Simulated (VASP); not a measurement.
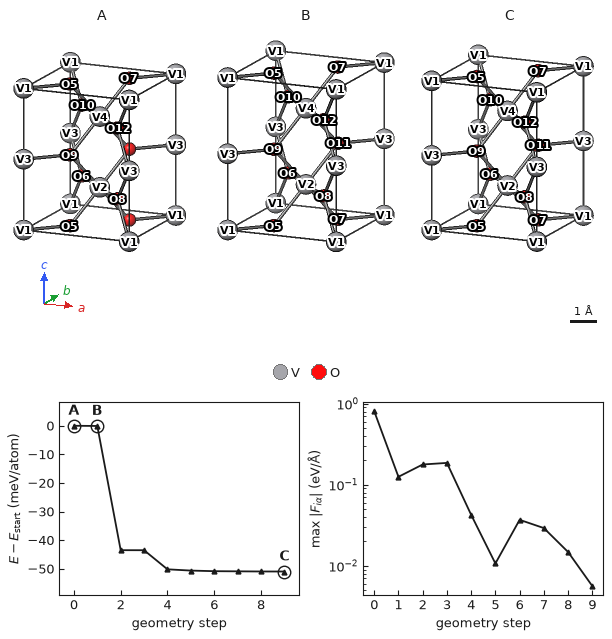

Frames of a relaxation of crystalline VO₂ (set up in P4_2/mnm), marked on the history of the run. Style: ball-and-stick. Shown: the cell of the calculation, slightly off an axis.

The run lets cell and atoms move.

These are results of Kohn-Sham DFT of a periodic cell, PBE, DFT+U, VASP PAW PBE potentials, recommended (VASP), not measurements.

The input:
```
PREC     = Accurate       # precision mode
ENCUT    = 600            # plane-wave cutoff, eV
EDIFF    = 1E-6           # SCF threshold, eV
ISMEAR   = 0              # smearing method
SIGMA    = 0.03           # smearing width, eV
LREAL    = F              # projectors in reciprocal space
LASPH    = T              # aspherical terms in the spheres
NELM     = 150            # most SCF steps
ALGO     = Normal         # electronic algorithm
ISIF     = 3              # what is computed and relaxed
LWAVE    = F              # write WAVECAR
LCHARG   = F              # write CHGCAR
ISPIN    = 2              # spin polarisation
MAGMOM   = 1 1 -1 -1 0 0 0 0 0 0 0 0 # initial moments
LORBIT   = 11             # projections on sites
LMAXMIX  = 4              # l up to which the mixer works
LDAU     = T              # DFT+U
LDAUTYPE = 2            
LDAUL    = 2 -1           # shell
LDAUU    = 3.25 0         # U, eV
LDAUJ    = 0 0          
LDAUPRINT= 1            
GGA      = PE             # functional
IBRION   = 2              # ionic algorithm
NSW      = 90             # ionic steps
EDIFFG   = -0.01          # ionic threshold
AMIX     = 0.2          
BMIX     = 1E-4         
AMIX_MAG = 0.8          
BMIX_MAG = 1E-4         
KPAR     = 4
```

Command:
```bash
cat potpaw_PBE.64/V_sv/POTCAR potpaw_PBE.64/O/POTCAR > POTCAR
mpirun -np 4 vasp_std > vasp.out
```

### What happens along the run?

After 9 geometry steps the energy has fallen by 50.9 meV per atom. Largest force component: 0.81 eV/Å at the start, 0.0056 eV/Å at the end. The pressure goes from 15.19 to 0.03 GPa. The largest moves relative to the cell, 0.043 Å, are those of 8 atoms (O5, O6, O7, O8 and others). O6 goes along [1 −1 0]. Largest moves by element: O 0.043 Å, V 0.001 Å. Cell: a = b 4.530 → 4.516 Å (−0.3 %), c 5.738 → 6.044 Å (+5.3 %). Volume +4.7 %. Among the contacts that change: V1–V3 2.869 → 3.022 Å, V1–O10 1.902 → 1.987 Å, V1–O6 1.902 → 1.984 Å, V1–O5 1.954 → 1.905 Å. The space group stays P4_2/mnm (No. 136). From step 0 to 1: O atoms move most (0.06 Å), volume +14.0 %, energy −0.1 meV per atom. From step 1 to 9: volume −8.2 %, energy −50.9 meV per atom.

| step | E − E(0), meV/atom | largest force component, eV/Å | pressure, GPa | volume, Å³/atom |
| --- | --- | --- | --- | --- |
| 0 | 0.00 | 0.8087 | 15.19 | 9.812 |
| 1 | -0.06 | 0.1254 | -16.30 | 11.186 |
| 2 | -43.48 | 0.1780 | -2.88 | 10.448 |
| 3 | -43.50 | 0.1862 | -2.56 | 10.435 |
| 4 | -50.17 | 0.0426 | 0.02 | 10.282 |
| 5 | -50.61 | 0.0107 | 1.00 | 10.232 |
| 6 | -50.83 | 0.0370 | -0.62 | 10.303 |
| 7 | -50.88 | 0.0292 | -0.15 | 10.281 |
| 8 | -50.93 | 0.0148 | -0.03 | 10.276 |
| 9 | -50.94 | 0.0056 | 0.03 | 10.273 |

Timing: the PBE+U cell relaxation behind this (12 atoms in its input) needed 23 min of wall time on 4 MPI ranks of Intel Xeon Platinum 8259CL (Skylake/Cascade Lake). The host was shared with other jobs, which can slow a run.
